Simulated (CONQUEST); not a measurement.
**A series of single points on Si**

System: Si (Fd-3m, 4 atoms in the cell).
Method: Kohn-Sham DFT of a periodic cell, PBE, PseudoDojo NC PBE, no spin polarisation (CONQUEST 1.3).

The 7 runs differ only in the geometry, by an even scaling of the cell at fixed fractional positions. The structure derives from a Materials Project entry.

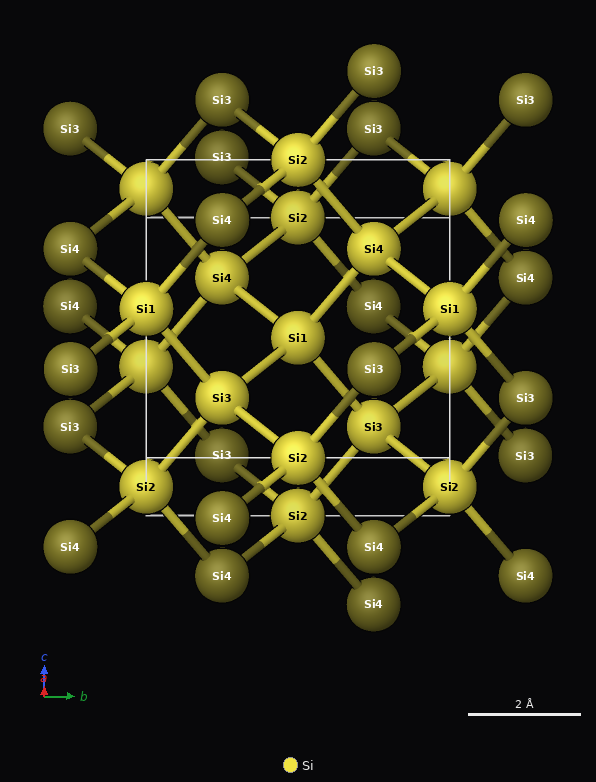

Figure 1. The structure of run 4 (ball-and-stick view of the cell 2 times as large as that of the calculation, set on its symmetry axes, seen at an oblique angle; neighbours outside the cell are drawn fainter; atoms are numbered from 1 in the order of the input).

### Input of run 4
```
IO.Title Si
IO.Coordinates coords.dat
IO.FractionalAtomicCoords T
IO.Iprint 2
IO.Iprint_init 1
General.NumberOfSpecies 1
General.PseudopotentialType hamann
AtomMove.TypeOfRun static
AtomMove.FullStress T
Grid.PointsAlongX 36
Grid.PointsAlongY 36
Grid.PointsAlongZ 60
DM.SolutionMethod diagon
Diag.MPMesh T
Diag.GammaCentred T
Diag.MPMeshX 7
Diag.MPMeshY 7
Diag.MPMeshZ 5
Diag.kT 0.00183747
minE.SCTolerance 1e-6
SC.MaxIters 100
IO.AtomChargeOutput T
%block ChemicalSpeciesLabel
1 28.090 Si
%endblock
```

Command:
```bash
Conquest
```

Lattice vectors (Å) and fractional positions of run 4:
```
   3.849279    0.000000    0.000000
   0.000000    3.849279    0.000000
   0.000000    0.000000    5.443702
Si  0.000000  0.000000  0.500000
Si  0.500000  0.500000  0.000000
Si  0.000000  0.500000  0.250000
Si  0.500000  0.000000  0.750000
```

Run 6 has the same physical settings and fractional positions; its lattice vectors (Å) are:
```
   3.899933    0.000000    0.000000
   0.000000    3.899933    0.000000
   0.000000    0.000000    5.515338
```

### Results, with one run withheld

| run | volume per atom (Å³) | free energy per atom, from the lowest run given (meV) | pressure (GPa) | gap on the mesh (eV) |
| --- | --- | --- | --- | --- |
| 1 | 18.955 | 80.21 | 12.25 | 0.89 |
| 2 | 19.358 | 52.58 | 9.68 | 0.92 |
| 3 | 19.761 | 31.26 | 7.28 | 0.95 |
| 4 | 20.165 | 16.01 | 4.91 | 0.98 |
| 5 | 20.568 | 6.19 | 2.85 | 1.00 |
| 6 | 20.971 | ? | ? | ? |
| 7 | 21.375 | 0.00 | −0.25 | 1.04 |

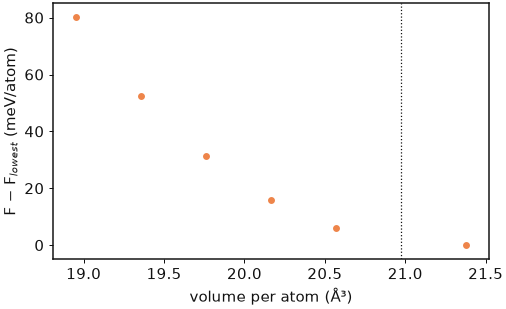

Figure 2. Free energy per atom of the runs given; the dotted line marks run 6.

What should run 6 give?

A cubic polynomial in V^(−2/3) (the Birch–Murnaghan form), fitted to the 6 runs given, misses them by at most 0.10 meV per atom. With x = V^(−2/3) − 0.13570 Å⁻², it reads F = 21.451 + 8029.8 x + 7.5784e+05 x² + 2.045e+06 x³ (meV per atom). At run 6 it gives 0.94 meV per atom, and the run itself gives 1.08. The slope of the fit gives a pressure −dF/dV of 1.19 GPa there, and the run prints 1.07 GPa. The two needn't agree exactly: the fit is approximate, and the printed stress carries an error of its own. The fit has its minimum at 21.265 Å³ per atom, where V d²F/dV² gives 82.4 GPa: the bulk modulus at this level, since symmetry fixes the shape and the positions. The gap on the mesh goes, without turning, from 0.89 eV in run 1 to 1.04 eV in run 7; run 6 has 1.02 eV. These are gaps of this functional on this mesh, which can miss the band edges; they aren't the measured gap.

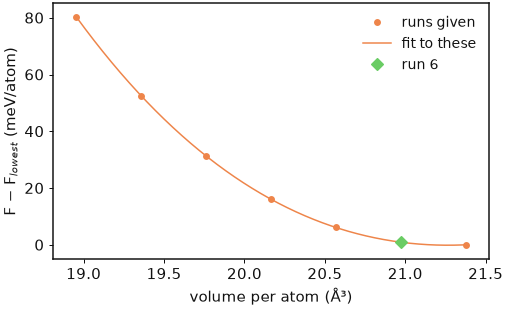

Figure 3. The fit and the withheld run.

### Some lines of the output (run 6)
```
[...]
          Free Energy (E-TS)               :       -16.845419066726933 Ha
          DFT Total Energy                 :       -16.842947373343009 Ha
          DFT Total Energy                 :       -16.843313641228029 Ha
          Free Energy (E-TS)               :       -16.843377132029186 Ha
          DFT Total Energy                 :       -16.843370510503497 Ha
          Free Energy (E-TS)               :       -16.843371738369576 Ha
          DFT Total Energy                 :       -16.843371643166584 Ha
          Free Energy (E-TS)               :       -16.843371680165259 Ha
          DFT Total Energy                 :       -16.843371652436137 Ha
          Free Energy (E-TS)               :       -16.843371672662403 Ha
          DFT Total Energy                 :       -16.843371654588964 Ha
      | Free Energy as E-TS      =       -16.843371672662403 Ha
      |* DFT total energy        =       -16.843371654588964 Ha
    force: Average pressure:      1.06832013 GPa
```

Notes: Points of doubt noted for this run: small atomic basis. With a small basis of atomic orbitals these values can differ much from converged plane-wave results.

Timing: 6 timed runs behind this (PBE equation of state) took 11 to 14 s of wall time each (median 12 s), on one thread of Intel Xeon 6975P-C (Granite Rapids). The hosts were shared with other jobs, which can slow a run.
